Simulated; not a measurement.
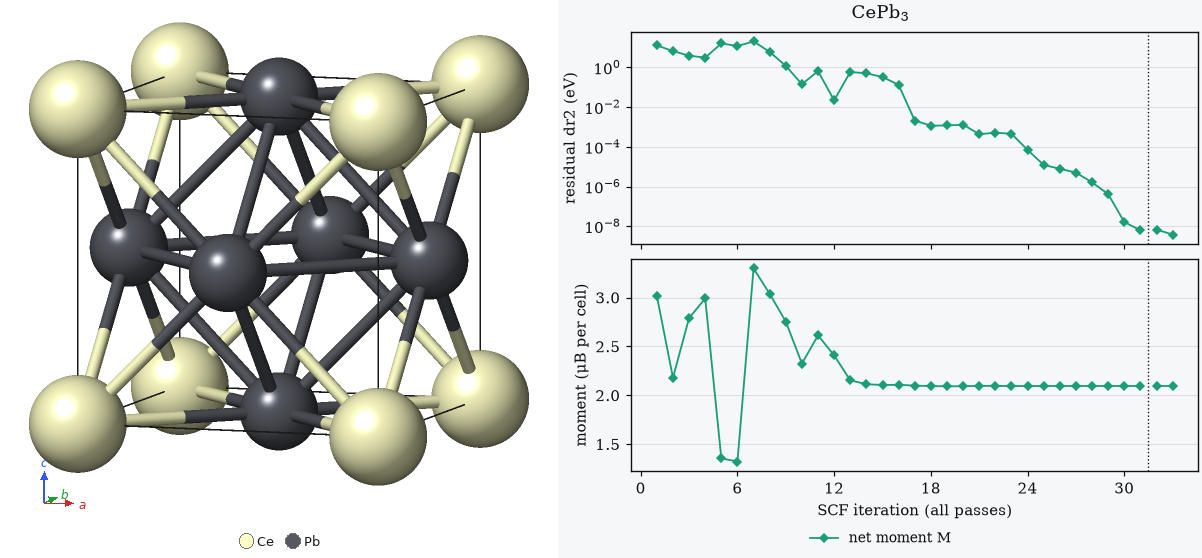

Beside the plot: the structure in its conventional cell.

The plot shows the SCF iterations of a calculation: density residual dr2, magnetic moments. The dotted line parts a first SCF on fewer bands from the closing SCF on all bands, which starts from the first one's density. dr2 is the charge part; the magnetisation has a residual of its own.

- system: CePb₃ (Pm-3m, 8 atoms in the cell)
- method: unnamed code, DFT, PBE+U, PAW, plane waves, scalar-relativistic; cutoff 420 eV, 4×4×4 k-mesh, Fermi–Dirac smearing of 0.05 eV, collinear spins, U = 4.3 eV on Ce f

Question: How did this run end?

Answer: The run converged; it took 33 iterations in all. There are 2 passes, of 31 and 2 iterations. In pass 1 (steps counted along the axis), the residual falls unevenly and jumps up by a factor of two or more 3 times on the way down, most sharply at step 13 (by a factor of about 25). The program keeps the magnetisation out of the quasi-Newton mixer until iteration 15 and then restarts the mixer with it. The state reached needn't be the lowest one.

Question: How do the moments develop?

Answer: The net moment goes from 3.0 to 2.1 μB per cell, with excursions between 1.3 and 3.3 on the way.

Run time: the run behind this (8 atoms in its input) took 2.2 min (wall time) on 2 threads (processor not recorded). The program was a development build.
